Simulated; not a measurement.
**Run report: Ga2O3, single-point calculation**

System: Ga2O3 (C2/m, 10 atoms in the cell).
Method: DFT PBE, scalar-relativistic, plane waves, PAW, no spin polarisation.

The structure derives from a Materials Project entry. Figures and captions count atoms from 1; the log counts them from 0 in places.

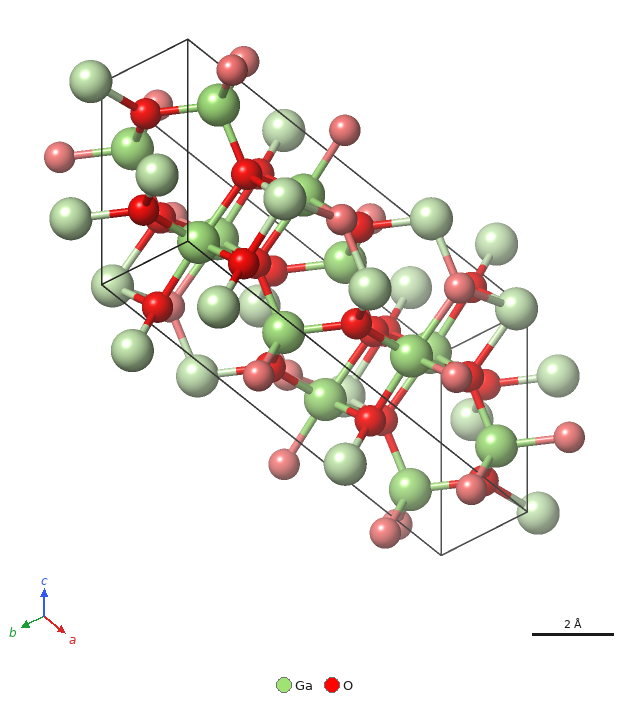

*The structure (ball-and-stick view of the cell 2 times as large as that of the calculation, set on its symmetry axes, seen at an oblique angle; neighbours outside the cell are drawn fainter).*

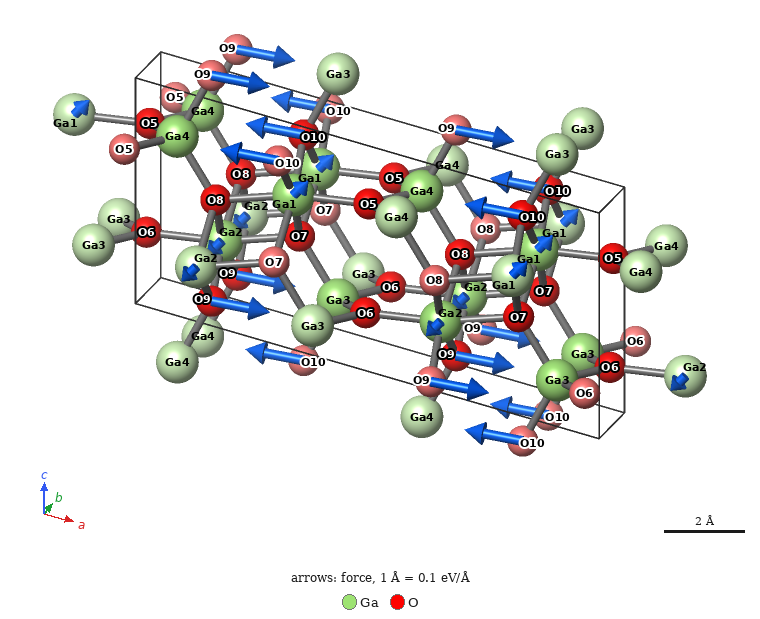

*Forces on the atoms as blue arrows (ball-and-stick view of the cell 2 times as large as that of the calculation, set on its symmetry axes, seen slightly off an axis; neighbours outside the cell are drawn fainter; atoms are numbered from 1 in the order of the input).*

The largest act on O9, O10 (0.15 eV/Å); Ga1, Ga2 (0.06 eV/Å). The geometry is not a stationary point of this energy.

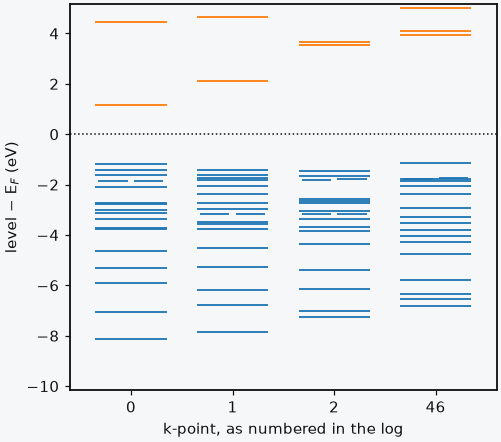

*Kohn–Sham levels near the Fermi level (dotted) at the few k-points that the log prints; levels within 0.02 eV of each other stand side by side.*

Among these points the highest filled and lowest empty levels are 2.31 eV apart, which is the gap on the mesh.

These pictures come from the run below.

### Input file
```yaml
crystal:
  lattice:
    - [6.14023671, -1.52378368, 0.0]
    - [6.14023671, 1.52378368, 0.0]
    - [-1.38413089, 0.0, 5.65034886]
  atoms:
    - { symbol: Ga, position: [0.3411617, 0.3411617, 0.68526966] }
    - { symbol: Ga, position: [0.6588383, 0.6588383, 0.31473034] }
    - { symbol: Ga, position: [0.9095256, 0.9095256, 0.205214] }
    - { symbol: Ga, position: [0.0904744, 0.0904744, 0.794786] }
    - { symbol: O, position: [0.50353087, 0.50353087, 0.74333591] }
    - { symbol: O, position: [0.49646913, 0.49646913, 0.25666409] }
    - { symbol: O, position: [0.82662894, 0.82662894, 0.43676984] }
    - { symbol: O, position: [0.17337106, 0.17337106, 0.56323016] }
    - { symbol: O, position: [0.16450498, 0.16450498, 0.10915408] }
    - { symbol: O, position: [0.83549502, 0.83549502, 0.89084592] }
basis:
  ecutwfc: 420
kpoints:
  mp_grid: { grid: [6, 6, 4] }
hamiltonian:
  xc: pbe
scf:
  occupations: { method: gaussian, width: 0.1 }
output:
  forces: true
  stress: true
  eigenvalues: true
```

Launch command:
```bash
dft run input.yaml --threads 8 --pin off --max-ram 20480MiB --backend cpu --events-out ev --progress --plain --runs-dir out
```

### Log
```
basis.fft_grid_basis auto: the FFT boxes are laid along the combinations [[1, -1, 0], [0, 1, 0], [0, 0, 1]] of the cell's own vectors, 3.048, 6.326 and 5.817 Å long. The dense box has 24×45×40 points. Along the cell's own vectors, as sized, it would have 45×45×40, 1.88 times as many. Of the 4 symmetry operations that the crystal satisfies within crystal.symmetry.tolerance (time reversal apart; of a slab, those that keep its plane) the dense box along the cell's own vectors carries 4, and the one as laid loses 2 of those. basis.fft_grid_basis: typed keeps the cell's own vectors: state it where this run's energies or levels are differenced outside the engine with another run's, or held beside a run that keeps those vectors.
Engine: dft, x86_64-unknown-linux-gnu
Pseudopotentials: kind: paw
Pseudopotential: Ga, paw, valence charge 13, recommended cutoff 420 eV (normal), Ga.paw
Pseudopotential: O, paw, valence charge 6, recommended cutoff 420 eV (normal), O.paw
Functional definition: PBE
  parameter kappa = 0.804
  parameter beta = 0.06672455060314922
  exchange = pbe_x(kappa = kappa, mu = beta*pi^2/3)
  correlation = pbe_c(beta = beta)
Crystal: 10 atoms, lattice volume = 105.734 Å³
Basis set: ecut = 420 eV, 2047 PW (Γ), FFT grids on a1−a2, a2, a3, exchange–correlation on 48×90×80 points (8 copies of the dense FFT grid, shifted against one another)
Bands: 54, of which v1, the nominal top of the filled ones, is band 44 counted from 1 (43 counted from 0)
Symmetry: 4 space group operations
Space group: C2/m (ITA 12), of the structure as read, at distance tolerance 4.7e-5 Å
k-points: 47 of 144
Non-local potential: Ga, projectors of the file, l = 0: 2, l = 1: 2, l = 2: 3, l = 3: 1
Non-local potential: O, projectors of the file, l = 0: 2, l = 1: 2, l = 2: 1
PAW form: soft (Blöchl's): semilocal exchange-correlation on the pseudo side does not see the compensation charge
PAW one-centre angular grid: Ga, 590 points (default); XC on 64 Gauss nodes
PAW one-centre angular grid: O, 110 points (default); XC on 64 Gauss nodes
Initial density: superposition of atomic densities (neutral atoms: chi_scale 0, normalization atom), corrected by the library's trained network
Initial wavefunctions: pseudopotential atomic-orbital guess
Functional: x = pbe(κ = 0.804, μ = 0.2195149727645171), c = pbe(β = 0.06672455060314922)
SCF iter   1: F=—  HF=-18540.038536 eV  |F-HF|=—  |Δ(HF+E_count)|=         —  Δρ=1.11e-3  dr2=4.15e-4  ethr=1.77e-3  ⟨swp⟩=5.8  Hψ=9217  notcnv=0  defer=23
preconditioner: auto → Resta (q_TF=auto, 2.646 Å⁻¹)  ε∞=4.7  [insulator: Δε(μ)=2.312 eV  Ē_g=17.728 eV  σ=0.100 eV  W_gap=1.00  n_scr=34 (ndim 8)  ℏωp=33.9 eV  f_vac=0.015  D(μ)=0.00/eV (n_scr^D=0)  ε∞_Penn≈4.7]
SCF iter   2: F=—  HF=-18540.039564 eV  |F-HF|=—  |Δ(HF+E_count)|=   1.03e-3  Δρ=5.88e-4  dr2=1.32e-4  ethr=4.72e-7  ⟨swp⟩=2.8  Hψ=5260  notcnv=0  defer=36
SCF iter   3: F=—  HF=-18540.040008 eV  |F-HF|=—  |Δ(HF+E_count)|=   4.44e-4  Δρ=2.16e-4  dr2=3.54e-5  ethr=1.50e-7  ⟨swp⟩=2.0  Hψ=4416  notcnv=0  defer=1
automatic band count: iteration 3 solves 52 bands in place of 54: the levels show a gap, and the empty bands left out lie too high to hold charge; the band table lists the bands solved (type scf.n_extra_bands for more)
SCF iter   4: F=—  HF=-18540.040112 eV  |F-HF|=—  |Δ(HF+E_count)|=   1.04e-4  Δρ=6.15e-5  dr2=3.55e-6  ethr=4.02e-8  ⟨swp⟩=2.0  Hψ=4134  notcnv=0  defer=1
SCF iter   5: F=—  HF=-18540.040115 eV  |F-HF|=—  |Δ(HF+E_count)|=   2.71e-6  Δρ=2.75e-5  dr2=7.95e-7  ethr=4.03e-9  ⟨swp⟩=2.0  Hψ=3410  notcnv=0  defer=1
SCF iter   6: F=—  HF=-18540.040115 eV  |F-HF|=—  |Δ(HF+E_count)|=   4.24e-7  Δρ=1.49e-5  dr2=1.76e-7  ethr=9.04e-10  ⟨swp⟩=2.0  Hψ=4382  notcnv=0  defer=1
SCF iter   7: F=-18540.040115 eV  HF=-18540.040115 eV  |F-HF|=7.92e-9  |Δ(HF+E_count)|=   3.27e-8  Δρ=3.86e-6  dr2=1.00e-8  ethr=1.14e-10  ⟨swp⟩=6.7  Hψ=9425  notcnv=0
SCF 1 converged in 7 iterations: F = -18540.040115 eV  dr2 = 1.00e-8
  greatest PAW one-centre occupation: 0.998 electrons in one spin orbital (limit 2), on the Ga atom at site 1 (counted from 0), in its partial waves of l = 2
SCF converged after 7 iterations
Free energy (F): -18540.040115 eV
Harris-Foulkes:  -18540.040115 eV  (|F-HF|=7.92e-9)
Internal energy: -18540.040115 eV  (E = F + TS)
E sigma→0 (E₀):  -18540.040115 eV
Fermi energy:    9.211587 eV
--- Per-component energies (eV) ---
  E_band       = -104.065894
  E_kinetic    = 1520.483755
  E_local      = -9133.621481  (includes V_loc(G=0)·N_el)
  E_nonlocal   = 2021.305304
  E_hartree    = 4100.831434
  E_xc         = -712.651449
  E_vxc        = -790.451083  (∫ρ·V_xc dr)
  E_paw        = -8942.494920  (= ΣΔE_a)
  E_vpaw       = -1923.461539  (= ΣTr[D̂ρ^β])
  E_aug_tail   = 0.014347  (compensation charges beyond the density's cutoff)
  E_ewald      = -7393.907106
  E_smearing   = -0.000000  (= −TS)
  E_closure    = 0.000000  (closes the sum)
  Σ components = -18540.040115   (vs F -18540.040115, Δ=0.00e0)
--- Forces (eV/Å), atoms counted from 1 ---
  atom   1  Ga     0.02825260    -0.00000000     0.04805172
  atom   2  Ga    -0.02825260     0.00000000    -0.04805172
  atom   3  Ga     0.02058813     0.00000000    -0.01977868
  atom   4  Ga    -0.02058813    -0.00000000     0.01977868
  atom   5  O     -0.00444886     0.00000000    -0.02235576
  atom   6  O      0.00444886     0.00000000     0.02235576
  atom   7  O      0.01187638    -0.00000000     0.01612995
  atom   8  O     -0.01187638     0.00000000    -0.01612995
  atom   9  O      0.15170126    -0.00000000     0.01430720
  atom  10  O     -0.15170126     0.00000000    -0.01430720
  max |Σ_I F_I| component: 5.20e-18 eV/Å
--- Stress (GPa, compression-positive) ---
        6.644928       0.000000       0.120243
        0.000000       6.993935      -0.000000
        0.120240      -0.000000       6.588073
  P = ⅓ Tr σ = 6.7423 GPa (67.423 kbar)
--- Band table (eV; the first three rows and the last of 47) ---
  k-point 0: bands = ["-10.8062", "-9.6458", "-9.6335", "-9.5342", "-9.0629", "-9.0476", "-4.9003", "-4.8631", "-4.8580", "-4.8087", "-4.6921", "-4.6873", "-4.6757", "-4.6699", "-4.6154", "-4.4893", "-4.4859", "-4.4793", "-4.4469", "-4.4396", "-4.4179", "-4.4117", "-4.3627", "-4.2699", "-4.1201", "-4.0728", "1.0832", "2.1503", "3.3077", "3.9166", "4.5706", "5.4349", "5.5053", "5.8541", "6.0815", "6.1991", "6.4275", "6.4722", "7.1126", "7.3712", "7.3736", "7.5772", "7.7739", "8.0419", "10.3674", "13.6835", "14.7260", "14.7621", "15.8062", "16.7347", "17.3708", "17.4962"]
  k-point 1: bands = ["-10.7018", "-9.8436", "-9.6381", "-9.4520", "-9.1259", "-9.0052", "-4.8836", "-4.8651", "-4.8596", "-4.8054", "-4.7762", "-4.7090", "-4.6711", "-4.6478", "-4.6074", "-4.5067", "-4.4999", "-4.4854", "-4.4849", "-4.4305", "-4.4159", "-4.3903", "-4.3609", "-4.2340", "-4.2238", "-3.8910", "1.3537", "2.4231", "3.0148", "3.9373", "4.7115", "5.4358", "5.6501", "5.7345", "6.0524", "6.0628", "6.2300", "6.4686", "6.8500", "7.1728", "7.3899", "7.4913", "7.6002", "7.7977", "11.3060", "13.8470", "14.4826", "14.9555", "15.6433", "16.5467", "17.3424", "17.8213"]
  k-point 2: bands = ["-10.5412", "-10.0637", "-9.6449", "-9.3929", "-9.1505", "-9.0093", "-4.8663", "-4.8617", "-4.8529", "-4.8402", "-4.7833", "-4.7733", "-4.6505", "-4.6167", "-4.6115", "-4.5312", "-4.5295", "-4.4983", "-4.4626", "-4.4558", "-4.4142", "-4.3595", "-4.3564", "-4.2784", "-4.1986", "-3.7916", "1.9672", "2.1922", "3.0524", "3.8040", "4.8427", "5.3724", "5.5390", "5.8303", "6.0447", "6.0576", "6.1616", "6.4933", "6.5449", "6.6535", "7.4045", "7.4194", "7.5571", "7.7617", "12.7350", "12.8824", "14.7037", "15.2069", "15.7902", "15.8612", "17.8818", "17.9425"]
  k-point 46: bands = ["-10.4118", "-9.9849", "-9.8134", "-9.4817", "-9.2187", "-8.9402", "-4.8816", "-4.8712", "-4.8697", "-4.8529", "-4.8020", "-4.7999", "-4.6765", "-4.6432", "-4.6183", "-4.6140", "-4.5312", "-4.5281", "-4.4806", "-4.4766", "-4.4123", "-4.3995", "-4.3577", "-4.3229", "-3.8218", "-3.6462", "2.3845", "2.6548", "2.8603", "3.4069", "4.4521", "4.9260", "5.1509", "5.3965", "5.6815", "5.9149", "6.2627", "6.8233", "7.1644", "7.3426", "7.4160", "7.4435", "7.4614", "8.0553", "13.1533", "13.2979", "14.2029", "14.5223", "15.0398", "15.6735", "17.7767", "18.2171"]
```

### Summary

```tsv
quantity	value
outcome	converged
space group (tolerance 0.01 Å)	C2/m (12)
electrons treated	88
free energy	−18540.0401 eV
Fermi energy	9.212 eV
gap on the k-point mesh	2.31 eV
pressure	6.74 GPa
largest force (length of the vector)	0.152 eV/Å
hardware	8 threads of Intel Xeon (Granite Rapids), 64 GiB of memory available, shared host
wall time	1.1 s (CPU time 7.1 s)
peak memory	0.73 GiB
```

### Notes

The cell is under a pressure of 6.7 GPa at this level, so it is not at its volume of zero pressure.
